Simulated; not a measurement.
This input was run:

```yaml
crystal:
  lattice:
    - [2.0, 1.1547005384, 8.44]
    - [-2.0, 1.1547005384, 8.44]
    - [0.0, -2.3094010768, 8.44]
  atoms:
    - { symbol: In, position: [0.8886, 0.8886, 0.8886] }
    - { symbol: In, position: [0.0, 0.0, 0.0] }
    - { symbol: Se, position: [0.1719, 0.1719, 0.1719] }
    - { symbol: Se, position: [0.3835, 0.3835, 0.3835] }
hamiltonian:
  xc: pbesol
  pseudopotentials: { kind: paw_fr }
magnetization:
  noncollinear: true
  spin_orbit: true
kpoints:
  mp_grid: { grid: [8, 8, 8] }
  band_path:
    path:
      - [[0.0, 0.0, 0.0], [0.5, 0.0, 0.0], [0.5, 0.1791451724, -0.1791451724]]
      - [[0.8208548276, 0.5, 0.1791451724], [0.5, 0.5, 0.5], [0.0, 0.0, 0.0], [0.3395725862, 0.0, -0.3395725862]]
      - [[0.6604274138, 0.3395725862, 0.0], [0.5, 0.5, 0.0], [0.6604274138, 0.6604274138, 0.1791451724], [0.5, 0.5, 0.5]]
      - [[0.5, 0.0, 0.0], [0.8208548276, 0.3395725862, 0.3395725862]]
    npoints: 14
scf:
  occupations: { method: fermi_dirac, width: 0.05 }
  n_extra_bands: 10
output:
  forces: true
  stress: true
  eigenvalues: true
  fatbands: false
```

System: InSe, space group R3m, 4 atoms in the primitive cell.

Computed with an electronic-structure code: PBEsol, built-in PAW, spin-orbit coupling, no magnetisation, 8×8×8 k mesh, 420 eV cutoff, Fermi-Dirac smearing of 0.05 eV.

Predict the main features of the band structure. The path is Γ–L–B1|B–Z–Γ–X|Q–F–P1–Z|L–P.

A semiconductor. The gap along this path is 0.32 eV and direct: both edges lie at Z. The top valence band spans 1.8 eV and the lowest conduction band 2.0 eV. The direct gaps are 2.80 eV at L, 0.32 eV at Z and 2.95 eV at P.

The PAW data sets were made with another functional. LDA, GGA and most meta-GGA functionals understate gaps. In reduced coordinates of the cell that was run, L is (0.5, 0, 0), B1 is (0.5, 0.179, −0.179), B is (0.821, 0.5, 0.179), Z is (0.5, 0.5, 0.5), X is (0.34, 0, −0.34), Q is (0.66, 0.34, 0), F is (0.5, 0.5, 0), P1 is (0.66, 0.66, 0.179) and P is (0.821, 0.34, 0.34).

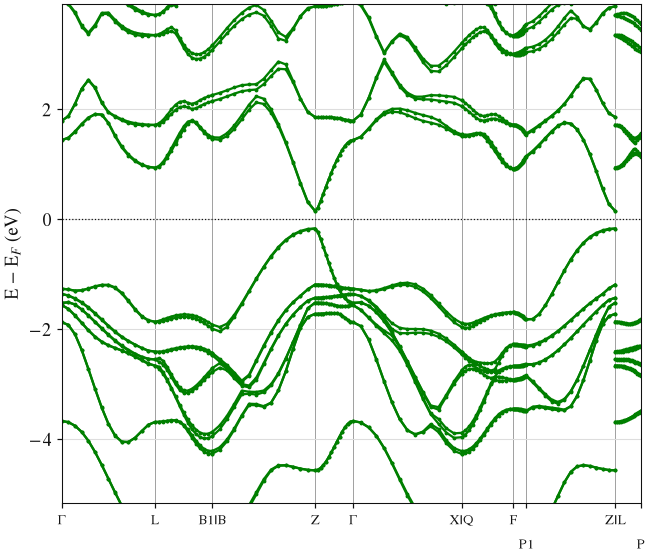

Band structure. Energies are counted from the Fermi level.

Run time: the PBEsol band structure with spin-orbit coupling behind this (4 atoms in its input) needed 2.8 min (wall time) on 2 threads of Arm Neoverse V1, with a peak memory of 1.2 GiB. Command: `dft run input.yaml --threads 2 --pin off --max-ram 5632MiB --backend cpu --events-out ev --progress --plain --runs-dir out`. The host was shared, so the time is rough. The program was a development build.
